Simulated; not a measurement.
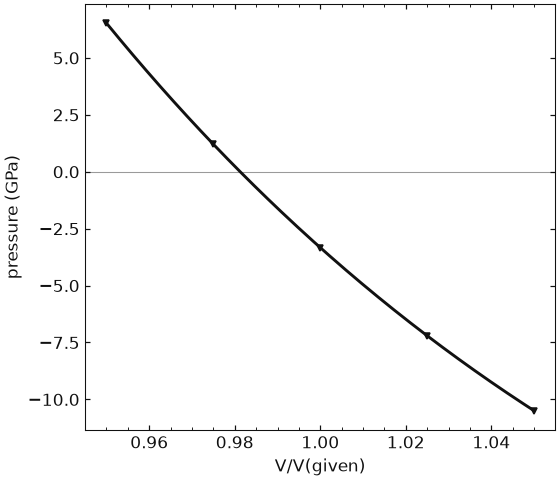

The picture above shows the pressure against V/V(given).

Computed with an electronic-structure code: periodic Kohn-Sham DFT of a crystal at fixed atoms, scaled to the stated factor times the given cell; pressure positive in compression, energy less spherical unpolarised free atoms. Level: PBEsol.

For which of these solids was it computed?
A. Zn, P6_3/mmc (No. 194), 14.4 Å³/atom
B. CaCd, Pm-3m (No. 221), 27.6 Å³/atom
C. CuPd, Pm-3m (No. 221), 13.2 Å³/atom

Answer. C, CuPd: pressure from −10.5 GPa to 6.5 GPa. The others give: CaCd, pressure from −2.145 GPa to 0.374 GPa; Zn, pressure from −5.7 GPa to 4.8 GPa.

For CaCd, limits of the calculation: PAW files made with PBE.

For CuPd, limits of the calculation: PAW files made with PBE.

For Zn, limits of the calculation: PAW files made with PBE; no gap: field gradients move with the k mesh; the atomic fractions, and in a volume scan the shape, are frozen while scaling, which makes layered, chain and framework solids too stiff.

Cost: 15 timed runs behind this (inputs of 2 atoms) took 3.6 to 18 s of wall time each (median 4 s), on one thread (processor not recorded). The program was a development build.
